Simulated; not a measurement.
A series of calculations on MnSi7C8

Part 1: Relaxation

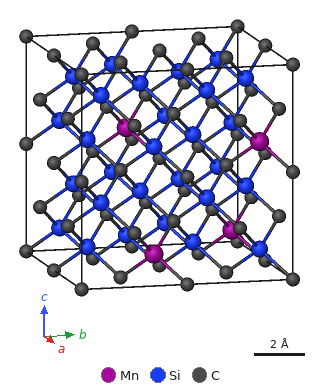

This is the input geometry for a relaxation of a defect cell of composition MnSi7C8. A ball-and-stick model of the conventional cell (4 times the calculation's cell), seen slightly off an axis. Lengths and directions refer to the drawn axes.

Case: Mn on a Si site (d), charge +0, atoms relaxed at the host's cell.

All numbers below come from DFT PBE, scalar-relativistic, plane waves, PAW.

Input
```yaml
crystal:
  lattice:
    - [0.0, 4.3797259407, -4.3797259407]
    - [4.3797259407, 4.3797259407, 0.0]
    - [4.3797259407, 0.0, -4.3797259407]
  atoms:
    - { symbol: Mn, position: [0.375, 0.375, 0.375], spin: 4.0 }
    - { symbol: Si, position: [0.375, 0.875, 0.375] }
    - { symbol: Si, position: [0.875, 0.375, 0.375] }
    - { symbol: Si, position: [0.875, 0.875, 0.375] }
    - { symbol: Si, position: [0.375, 0.375, 0.875] }
    - { symbol: Si, position: [0.375, 0.875, 0.875] }
    - { symbol: Si, position: [0.875, 0.375, 0.875] }
    - { symbol: Si, position: [0.875, 0.875, 0.875] }
    - { symbol: C, position: [0.5, 0.5, 0.0] }
    - { symbol: C, position: [0.5, 0.0, 0.0] }
    - { symbol: C, position: [1.0, 0.5, 0.0] }
    - { symbol: C, position: [1.0, 0.0, 0.0] }
    - { symbol: C, position: [0.5, 0.5, 0.5] }
    - { symbol: C, position: [0.5, 0.0, 0.5] }
    - { symbol: C, position: [1.0, 0.5, 0.5] }
    - { symbol: C, position: [1.0, 0.0, 0.5] }
  host:
    lattice:
      - [0.0, 2.1898629703, 2.1898629703]
      - [2.1898629703, 0.0, 2.1898629703]
      - [2.1898629703, 2.1898629703, 0.0]
    atoms:
      - { symbol: Si, position: [0.25, 0.25, 0.25] }
      - { symbol: C, position: [0.0, 0.0, 0.0] }
basis:
  ecutwfc: 420
  xc_grid: 2
kpoints:
  mp_grid: { grid: [4, 4, 4], shift: [0.0, 0.0, 0.0] }
hamiltonian:
  xc: pbe
scf:
  occupations: { method: gaussian, width: 0.01 }
output:
  forces: true
  stress: false
  eigenvalues: true
  populations: true
  charged_corrections:
    defect_position: [0.375, 0.375, 0.375]
    epsilon: [[10.3878, 0.0, 0.0], [0.0, 10.3878, 0.0], [0.0, 0.0, 10.3878]]
  write_density: true
  write_potential: true
  elf: true
  volumetric_format: npy
magnetization:
  spin_polarized: true
relax:
  adjacent_minimum: "off"
  f_tol: 0.025
  max_steps: 45
```

Launched with:
```bash
dft run input.yaml --threads 4 --pin off --max-ram 8192MiB --backend cpu --events-out ev --progress --plain --runs-dir out
```

Q: Predict the outcome.

A: The largest moves, 0.047 Å, are those of C9, C13, C14 and C15. C14 goes along [−1 −1 −1]. By element the largest moves are C 0.047 Å, Si 0.012 Å. Mn stays in place. The cell stays as it was. Some distances before and after: Mn1–C13 1.896 → 1.944 Å, Si2–C10 1.896 → 1.890 Å. Among the angles between lasting bonds that change: C14–Si4–C15 109.5° → 106.2°. After 4 geometry steps the energy has fallen by 0.120 eV per cell of the calculation. Largest force component: 0.65 eV/Å at the start, 0.00044 eV/Å at the end.

History of the run:

| step | E − E(0), meV/atom | largest force component, eV/Å |
| --- | --- | --- |
| 0 | 0.00 | 0.6527 |
| 1 | -6.06 | 0.3012 |
| 2 | -7.47 | 0.0729 |
| 3 | -7.52 | 0.0261 |
| 4 | -7.53 | 0.0004 |

Limits of the set-up: the periodic images lie only 6.2 Å apart, so the values are limited by the cell's size.

Part 2: Relaxation

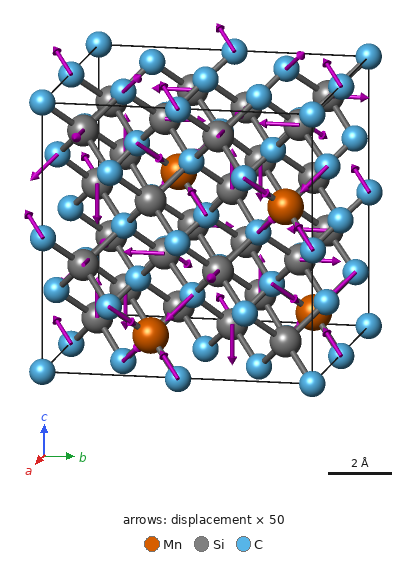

This is a relaxation of a defect cell of composition MnSi₇C₈ (cell charge +1). The starting structure is drawn; purple arrows show the displacements, magnified 50 times.

The picture is a ball-and-stick view of the conventional cell (4 times the calculation's cell), seen slightly off an axis. Lengths and directions refer to the drawn axes.

Case: Mn on a Si site (d), charge +1, atoms relaxed at the host's cell.

Computed with an electronic-structure code, DFT PBE, scalar-relativistic, plane waves, PAW.

Input
```yaml
crystal:
  lattice:
    - [0.0, 4.3797259407, -4.3797259407]
    - [4.3797259407, 4.3797259407, 0.0]
    - [4.3797259407, 0.0, -4.3797259407]
  atoms:
    - { symbol: Mn, position: [0.375, 0.375, 0.375], spin: 4.0 }
    - { symbol: Si, position: [0.3736181584, 0.8763818416, 0.3736181584] }
    - { symbol: Si, position: [0.8763818416, 0.3736181584, 0.3736181584] }
    - { symbol: Si, position: [0.8763818416, 0.8763818416, 0.3736181584] }
    - { symbol: Si, position: [0.3736181584, 0.3736181584, 0.8763818416] }
    - { symbol: Si, position: [0.3736181584, 0.8763818416, 0.8763818416] }
    - { symbol: Si, position: [0.8763818416, 0.3736181584, 0.8763818416] }
    - { symbol: Si, position: [0.875, 0.875, 0.875] }
    - { symbol: C, position: [0.5031094183, 0.5031094183, -0.009328255] }
    - { symbol: C, position: [0.5003491789, -0.000116393, -0.000116393] }
    - { symbol: C, position: [0.999883607, 0.5003491789, -0.000116393] }
    - { symbol: C, position: [0.999883607, -0.000116393, -0.000116393] }
    - { symbol: C, position: [0.5031094183, 0.5031094183, 0.5031094183] }
    - { symbol: C, position: [0.5031094183, -0.009328255, 0.5031094183] }
    - { symbol: C, position: [0.990671745, 0.5031094183, 0.5031094183] }
    - { symbol: C, position: [0.999883607, -0.000116393, 0.5003491789] }
  host:
    lattice:
      - [0.0, 2.1898629703, 2.1898629703]
      - [2.1898629703, 0.0, 2.1898629703]
      - [2.1898629703, 2.1898629703, 0.0]
    atoms:
      - { symbol: Si, position: [0.25, 0.25, 0.25] }
      - { symbol: C, position: [0.0, 0.0, 0.0] }
total_charge: 1
basis:
  ecutwfc: 420
  xc_grid: 2
kpoints:
  mp_grid: { grid: [4, 4, 4], shift: [0.0, 0.0, 0.0] }
hamiltonian:
  xc: pbe
scf:
  occupations: { method: gaussian, width: 0.01 }
output:
  forces: true
  stress: false
  eigenvalues: true
  populations: true
  charged_corrections:
    defect_position: [0.375, 0.375, 0.375]
    epsilon: [[10.3878, 0.0, 0.0], [0.0, 10.3878, 0.0], [0.0, 0.0, 10.3878]]
  write_density: true
  write_potential: true
  elf: true
  volumetric_format: npy
magnetization:
  spin_polarized: true
relax:
  adjacent_minimum: "off"
  f_tol: 0.025
  max_steps: 45
```

Run as
```bash
dft run input.yaml --threads 4 --pin off --max-ram 8192MiB --backend cpu --events-out ev --progress --plain --runs-dir out
```

**What did the optimiser do to the structure, and how much energy did it gain?**

After 2 accepted moves (3 points after the start) the energy has fallen by 0.107 eV per cell of the calculation. The largest force component goes from 0.95 to 0.023 eV/Å. 1 step only repeated the SCF at the same geometry. The largest moves, 0.027 Å, are those of Si2, Si3, Si4, Si5, Si6 and Si7. Si5 goes along −b. Largest moves by element: Si 0.027 Å, C 0.026 Å. Mn stays in place. The cell stays as it was. Some distances before and after: Mn1–C13 1.944 → 1.918 Å, Si2–C13 1.889 → 1.912 Å, Si2–C10 1.890 → 1.876 Å.

Limits of the set-up: the periodic images lie only 6.2 Å apart, so the values are limited by the cell's size; the cell is charged, on a uniform background, and energies carry no finite-size correction.

Part 3: Defect

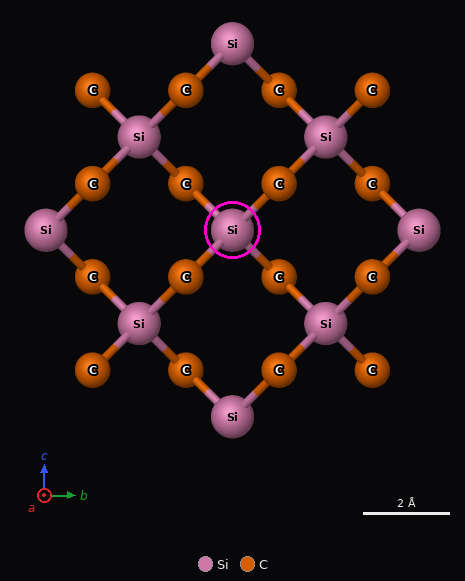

Perfect SiC. The picture is a ball-and-stick view of the atoms within 5.0 Å of one point, in a slice 3.4 Å thick across the line of sight, seen along the a axis.

Method: DFT PBE, scalar-relativistic, plane waves, PAW. (plane-wave cutoff 420 eV; k-point mesh 4 × 4 × 4; occupations gaussian; smearing width 0.01 eV; collinear spin) The cell is small and the k-mesh coarse, so the numbers are rough. A uniform background neutralises the charged cell. The axes drawn are those of the host's conventional cell.

A silicon atom is replaced by manganese at the ringed place, in charge state +1. The supercell has 16 sites, and the atoms are relaxed at the host's cell.

How do the neighbours respond?

Answer. In the host the Si atom has 4 C at 1.90 Å; the Mn atom ends with 4 C at 1.92 Å. Of the host's atoms, a silicon atom moves furthest from its site, by 0.04 Å. The cell's net moment is 2.00 μB.

The relaxed defect, seen from the same direction:

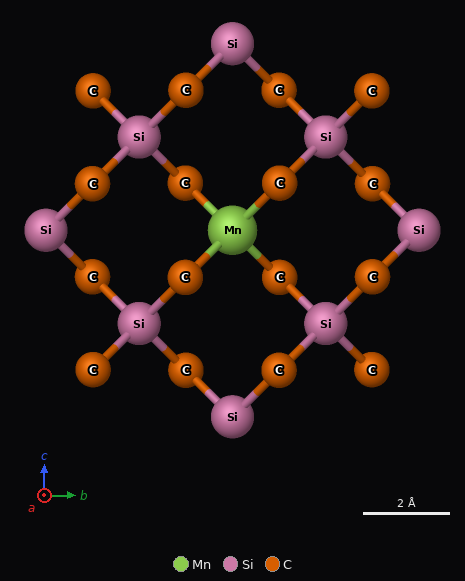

Wall-clock times with 16 atoms in the input, where recorded: PBE single point, 1 s on 4 threads of Intel Xeon 6975P-C (Granite Rapids); PBE relaxation (2 runs), 15 to 20 s each on 4 threads of Arm Neoverse V2. Each time covers all that its run computed. The machines were shared, and the program was a development build.
